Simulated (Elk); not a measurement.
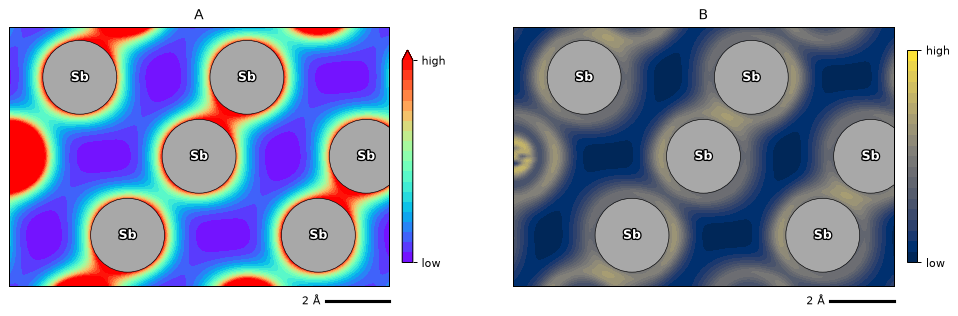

Sb: 2 fields on the (110) plane of the conventional cell, with unlabelled colour scales. Grey discs cover the atomic cores.

Space group R-3m.

Computed with Kohn-Sham DFT of a periodic cell, PBE, LAPW in Elk.

The panels show electron density and electron localisation function in some order. Assign them.

Answer. Panel A: electron density. Panel B: electron localisation function. From the grid: Sb–Sb (2.91 Å): ρ at the midpoint is about 0.35 e/Å³; the ELF peaks at about 0.65 between the atoms.

Cost: the PBE band structure behind this (2 atoms in its input) took 78 s on 2 threads of Arm Neoverse V2. Launch command: `OMP_NUM_THREADS=2 elk`. The host was shared with other jobs.
